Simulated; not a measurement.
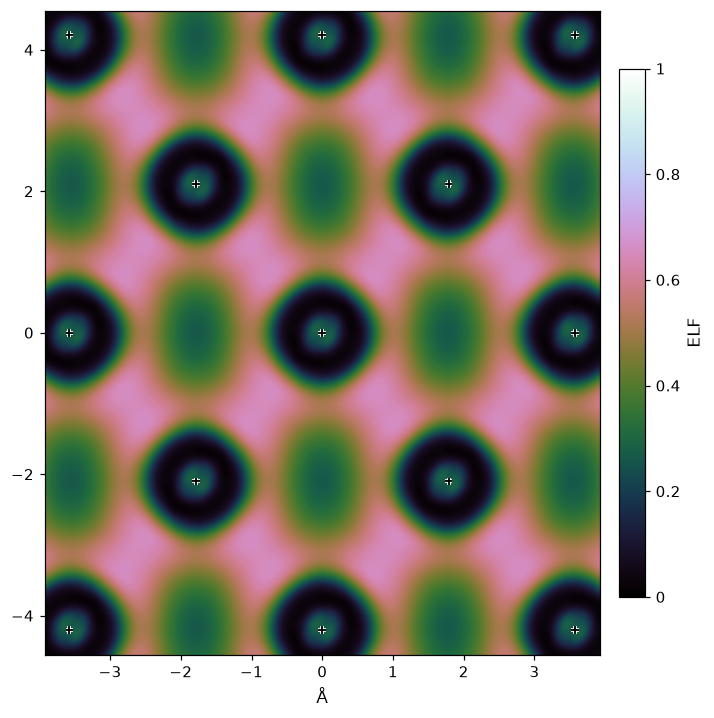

The electron localisation function on a plane through atoms (crosses mark nuclei in the plane).

Method: DFT PBE+D3(BJ), scalar-relativistic, plane waves, PAW.

Candidates:
A. Al, a = 2.97 Å, b = 2.97 Å, c = 3.57 Å, α = 90.00°, β = 90.00°, γ = 90.00°. Space group I4/mmm; computed without spin polarisation.
B. GaP (slab), a = 3.88 Å, b = 3.88 Å, c = 28.00 Å, α = 90.00°, β = 90.00°, γ = 120.00°. 

Which candidate gave the map?

Answer. Candidate A: Al on the (11̄0) plane of the conventional cell, which holds Al. Al–Al (2.76 Å): the ELF peaks at about 0.65 between the atoms.

Of two timed runs behind this, the shorter took 4.6 s of wall time and the longer 73 s, on one thread of AMD EPYC 9R45 (Zen 5) or Arm Neoverse V1. The hosts were shared, and the program was a development build.
